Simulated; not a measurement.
# Run report: Ti$_{3}$O, band-structure calculation (part 2 of 2)

Ti$_{3}$O (8 atoms in the cell); DFT r2SCAN, scalar-relativistic, plane waves, PAW, no spin polarisation; cutoff 500 eV, 12×12×8 k-mesh, Gaussian smearing of 0.1 eV. The structure comes from a database or a generator, so it may or may not be a known phase.

**File populations.tsv**
```
# site	symbol	l	j	q
# orbitals = lowdin
# n_electrons = 84.000000
# spilling = 0.010724
0	Ti	0_3S	-	1.927719
0	Ti	0_4S	-	0.810849
0	Ti	1_3P	-	5.990753
0	Ti	2_3D	-	2.888217
1	Ti	0_3S	-	1.927719
1	Ti	0_4S	-	0.810849
1	Ti	1_3P	-	5.990753
1	Ti	2_3D	-	2.888217
2	Ti	0_3S	-	1.927719
2	Ti	0_4S	-	0.810849
2	Ti	1_3P	-	5.990753
2	Ti	2_3D	-	2.888217
3	Ti	0_3S	-	1.927719
3	Ti	0_4S	-	0.810849
3	Ti	1_3P	-	5.990753
3	Ti	2_3D	-	2.888217
4	Ti	0_3S	-	1.927719
4	Ti	0_4S	-	0.810849
4	Ti	1_3P	-	5.990753
4	Ti	2_3D	-	2.888217
5	Ti	0_3S	-	1.927719
5	Ti	0_4S	-	0.810849
5	Ti	1_3P	-	5.990753
5	Ti	2_3D	-	2.888217
6	O	0_2S	-	1.735922
6	O	1_2P	-	4.961037
7	O	0_2S	-	1.735922
7	O	1_2P	-	4.961037
```

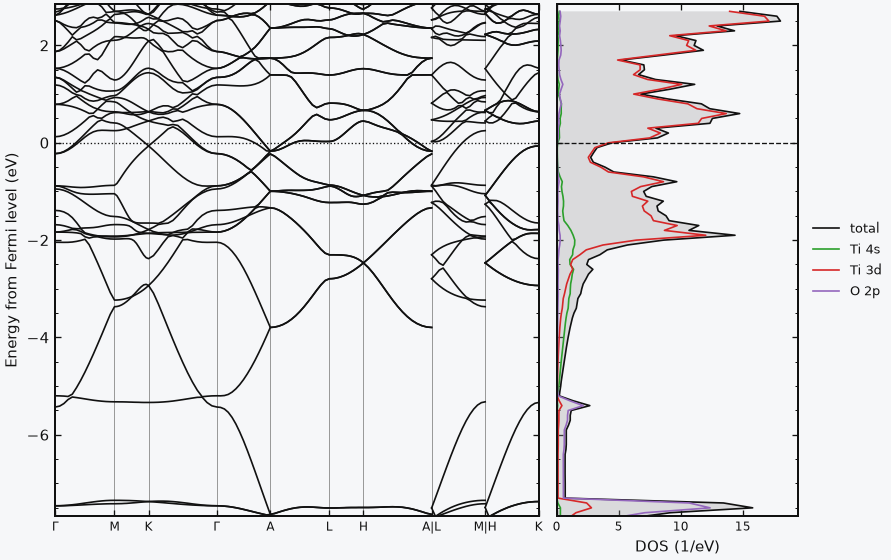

Figure 1. Band structure along Γ–M–K–Γ–A–L–H–A|L–M|H–K and density of states (projected on Löwdin-orthogonalised atomic shells), with energies from the Fermi level. Bands cross the Fermi level: a metal at this level of theory.

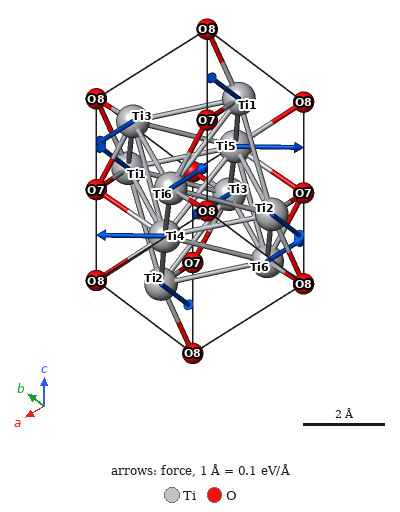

Figure 2. Forces on the atoms as blue arrows (ball-and-stick view of the cell of the calculation, seen at an oblique angle; atoms are numbered from 1 in the order of the input). The largest act on all 6 Ti atoms (0.17 eV/Å). The geometry is not a stationary point of this energy.

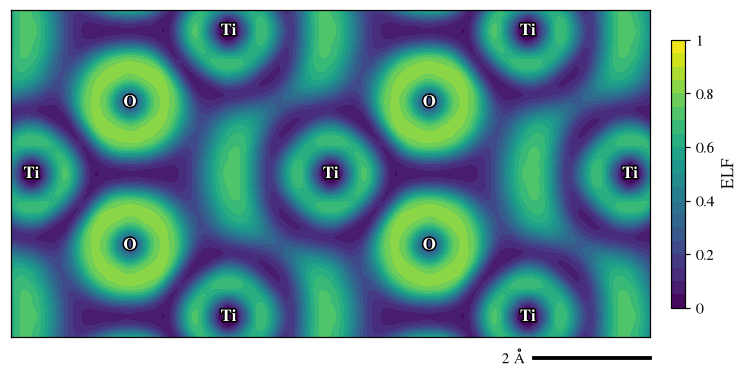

Figure 3. Electron localisation function on the (100) plane of the conventional cell. Ti–O (2.09 Å): the ELF is about 0.10 at the midpoint; a polar contact without a shared pair, in a metal. The strong features right at Ti lie inside the PAW spheres (semicore, d or f shells) and say nothing about bonding. The plotted fields are those of the smooth pseudo-waves, so they aren't physical inside the PAW spheres.

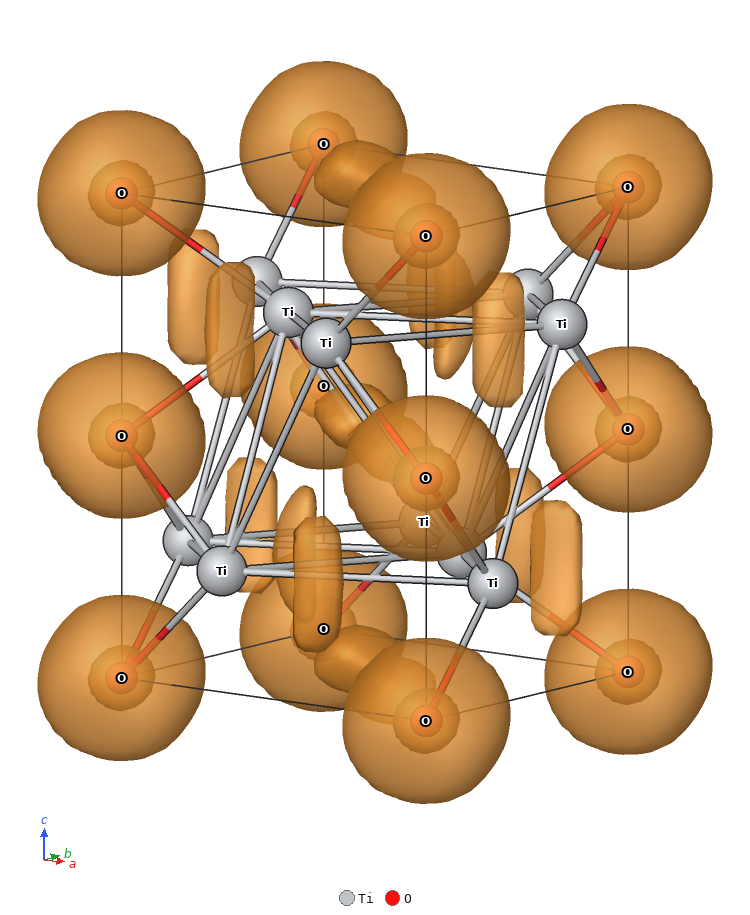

Figure 4. Isosurface of the electron localisation function at 0.65 (orange), seen slightly off an axis. Core shells and regions of very low density are left out. Sticks mark near contacts. The outline is the cell set on symmetry axes. Along the contacts the grid gives the following. Ti–O (2.09 Å): the ELF is about 0.10 at the midpoint (no shared pair; the contact is polar). Ti–Ti (2.93 Å): the ELF is about 0.10 at the midpoint (no localised pair between them).

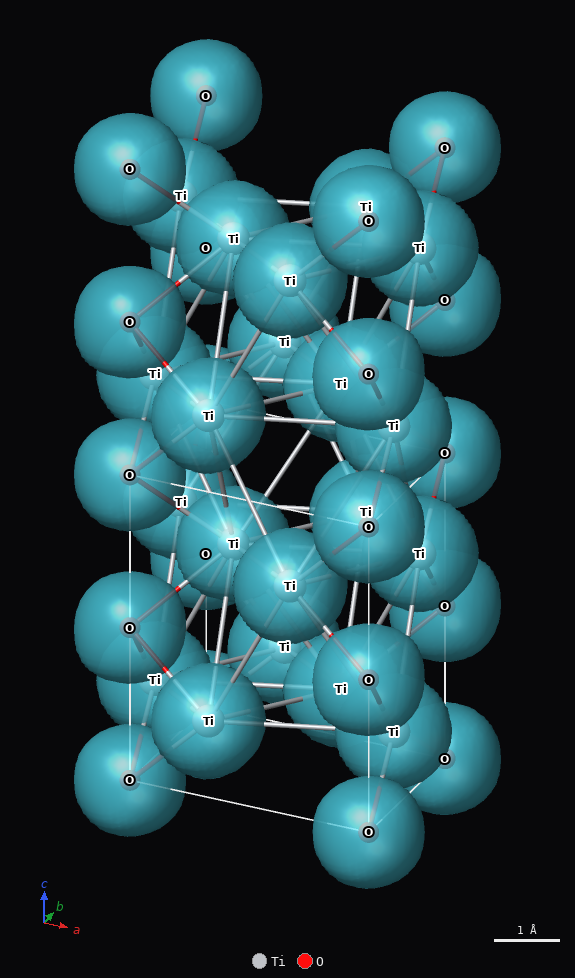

Figure 5. Isosurface of the valence electron density at 0.6 e/Å³ (cyan), seen slightly off an axis. Sticks mark near contacts. The outline is the cell set on symmetry axes. At this value the density breaks into separate islands; it holds about 75 % of the electrons treated as valence (semicore included). It is pinched off along the Ti–O (2.09 Å), Ti–Ti (2.93 Å) and Ti–Ti (2.98 Å) contacts. On the grid the lowest density along these lines, outside the cores, is 0.47 e/Å³ (Ti–O, 2.09 Å), 0.18 e/Å³ (Ti–Ti, 2.93 Å) and 0.16 e/Å³ (Ti–Ti, 2.98 Å).

This output came from the following input.

**Input**
```yaml
crystal:
  lattice:
    - [5.1305003745, 0.0, 0.0]
    - [-2.5652501872, 4.4431436584, 0.0]
    - [0.0, 0.0, 4.9007508096]
  atoms:
    - { symbol: Ti, position: [0.0, 0.6708039365, 0.75] }
    - { symbol: Ti, position: [0.0, 0.3291960635, 0.25] }
    - { symbol: Ti, position: [0.6708039365, 0.0, 0.75] }
    - { symbol: Ti, position: [0.6708039365, 0.6708039365, 0.25] }
    - { symbol: Ti, position: [0.3291960635, 0.3291960635, 0.75] }
    - { symbol: Ti, position: [0.3291960635, 0.0, 0.25] }
    - { symbol: O, position: [0.0, 0.0, 0.5] }
    - { symbol: O, position: [0.0, 0.0, 0.0] }
basis:
  ecutwfc: 500
kpoints:
  mp_grid: { grid: [12, 12, 8] }
  band_path:
    path:
      - [[0.0, 0.0, 0.0], [0.5, 0.0, 0.0], [0.33333333, 0.33333333, 0.0], [0.0, 0.0, 0.0], [0.0, 0.0, 0.5], [0.5, 0.0, 0.5], [0.33333333, 0.33333333, 0.5], [0.0, 0.0, 0.5]]
      - [[0.5, 0.0, 0.5], [0.5, 0.0, 0.0]]
      - [[0.33333333, 0.33333333, 0.5], [0.33333333, 0.33333333, 0.0]]
    npoints: 14
hamiltonian:
  xc: r2scan
scf:
  occupations: { method: gaussian, width: 0.1 }
  n_extra_bands: 20
output:
  forces: true
  stress: true
  eigenvalues: true
  populations: true
  dos: { projected: true, de: 0.02, nscf_kmesh: { grid: [15, 15, 10] } }
  bader: true
  write_density: true
  write_potential: true
  elf: true
  volumetric_format: npy
```

Command:
```bash
dft run input.yaml --threads 1 --pin off --max-ram 2560MiB --backend cpu --events-out ev --progress --plain --runs-dir out
```

**Summary**

| quantity | value |
| --- | --- |
| outcome | converged |
| space group (tolerance 0.01 Å) | P6₃/mcm (193) |
| electrons treated | 84 |
| free energy | −16169.5959 eV |
| Fermi energy | 14.145 eV |
| gap on the k-point mesh | none (metallic) |
| pressure | −2.05 GPa |
| largest force (length of the vector) | 0.171 eV/Å |
| hardware | 1 thread of Arm Neoverse V2, 24 GiB of memory available, shared host |
| wall time | 4.4 min |
| peak memory | 1.2 GiB |
